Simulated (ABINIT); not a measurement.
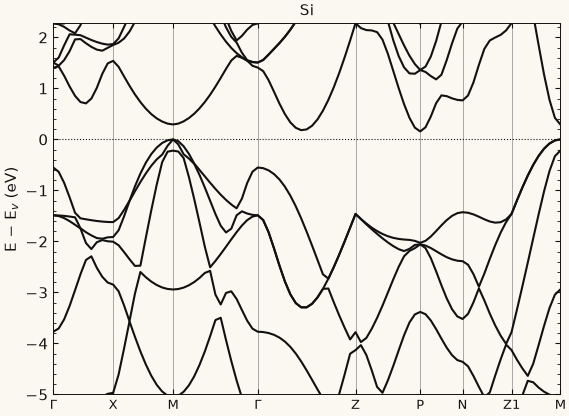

Band structure. Energies are counted from the top of the valence band. The path runs straight from each named point to the next.

The material is Si, space group I4/mmm (No. 139), 4 atoms in the primitive cell; a = 6.651 Å, c = 3.845 Å (tetragonal axes).

Level of theory: LDA, JTH PAW LDA v2.0, no spin polarisation, no spin-orbit coupling, 8×8×8 k mesh, 408 eV cutoff, Fermi-Dirac smearing of 0.05 eV; code ABINIT.

What does the band structure say about the gap?

A semiconductor. The gap along this path is 0.16 eV and indirect, from the valence-band top at M to the conduction-band bottom at P; the smallest direct gap is 0.29 eV, at M.

What are the direct gaps at M, N and X?

The direct gaps are 0.29 eV at M, 2.19 eV at N and 3.16 eV at X.

LDA, GGA and most meta-GGA functionals understate gaps. This isn't the form of Si at room conditions, which is diamond. In reduced coordinates of the cell that was run, X is (0, 0, 0.5), M is (−0.5, 0.5, 0.5), Z is (0.334, 0.334, −0.334), P is (0.25, 0.25, 0.25), N is (0, 0.5, 0) and Z1 is (−0.334, 0.666, 0.334).

Timing: the LDA band structure behind this (4 atoms in its input) took 1.8 min of wall time on one thread of Arm Neoverse V2. Command: `abinit run.abi > log 2>&1`. The host was shared with other jobs.
